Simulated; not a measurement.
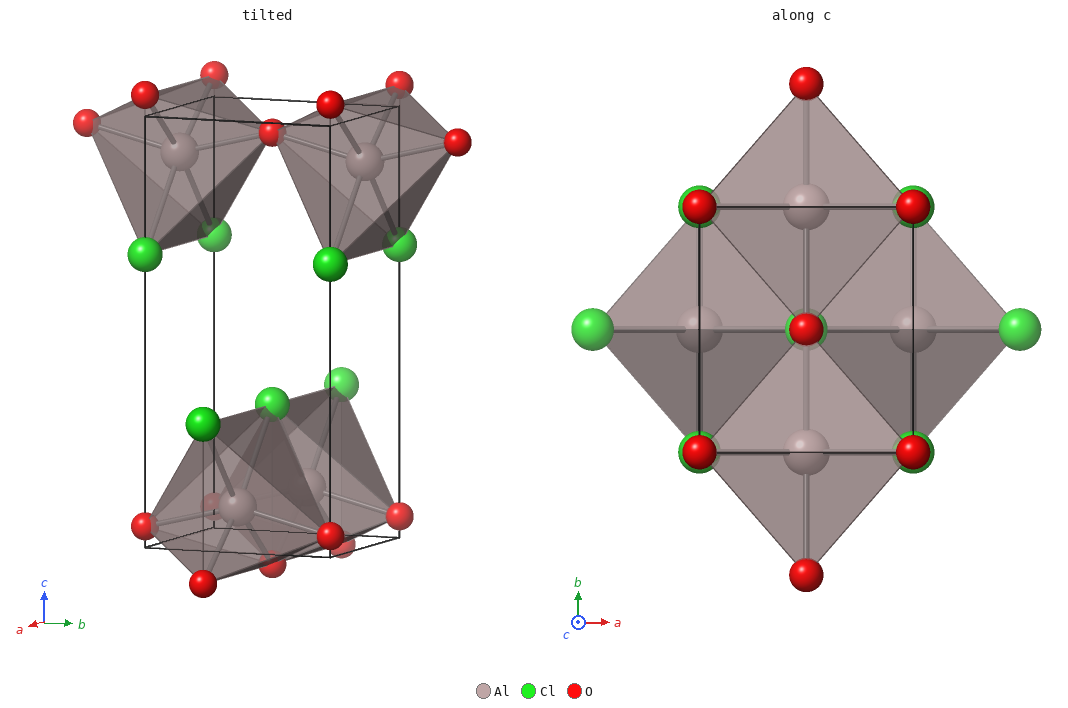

Polyhedral representation of a periodic structure, projected slightly off an axis and along the c axis. The outline marks the conventional unit cell. Some atoms of the next cells are drawn as well.

AlClO, space group Pmmn (No. 59), a = 3.143 Å, b = 3.611 Å, c = 7.784 Å, α = 90.00°, β = 90.00°, γ = 90.00°. Starting structure: a structure as deposited in the Crystallography Open Database. Earlier steps of the study may have refined or changed the cell and positions. It went into a calculation with the program.

This one geometry was computed with an electronic-structure code (DFT, plane waves, PAW) at six levels of theory: LDA, Hartree-Fock, dielectric-dependent PBE0 (fraction 1/eps_inf of PBE), HSE06, r2SCAN and PBE0.

Which level gives the highest pressure at this volume, and what does that say about its equilibrium volume?

Highest: Hartree-Fock (0.5 GPa), HSE06 (0.6 GPa), r2SCAN (0.9 GPa) and PBE0 (0.6 GPa), which points to the largest equilibrium volume. Lowest, with the smallest volume: LDA (-2.4 GPa). Levels within 0.5 GPa of each other can't be told apart.

How does the band gap change with the level of theory?

LDA: a gap of 5.56 eV, indirect; r2SCAN: a gap of 6.70 eV, indirect; HSE06: a gap of 7.41 eV, indirect; PBE0: a gap of 8.16 eV, indirect; dielectric-dependent PBE0 (fraction 1/eps_inf of PBE): a gap of 8.87 eV, indirect; Hartree-Fock: a gap of 15.37 eV, indirect.

Collect the results in a table.

| level | cutoff (eV) | k-mesh of the run's cell | gap (eV) | pressure (GPa) |
| --- | --- | --- | --- | --- |
| LDA | 420 | 8×8×4 | 5.56 | -2.4 |
| Hartree-Fock | 420 | 6×4×2 | 15.37 | 0.5 |
| dielectric-dependent PBE0 (fraction 1/eps_inf of PBE) | 420 | 6×4×2 | 8.87 | -0.5 |
| HSE06 | 420 | 6×4×2 | 7.41 | 0.6 |
| r2SCAN | 500 | 8×8×4 | 6.70 | 0.9 |
| PBE0 | 420 | 6×4×2 | 8.16 | 0.6 |

Gaps are taken on the k-mesh or band path of each run.

Time and hardware: 6 timed runs behind this (inputs of 6 atoms) took 3.8 s to 2.2 min of wall time each (median 28 s), on 2 threads of AMD EPYC 7R13 (Zen 3), plus one NVIDIA H100 GPU for 4 of the runs. Of these: LDA single point, 3.8 s on 2 threads; r2SCAN single point, 7.4 s on 2 threads; HSE06 single point, 22 s on one NVIDIA H100 GPU, with 2 threads; PBE0 single point, 34 s on one NVIDIA H100 GPU, with 2 threads. The times give a sense of scale, and aren't a controlled comparison. The hosts were shared with other jobs. The program was a development build.
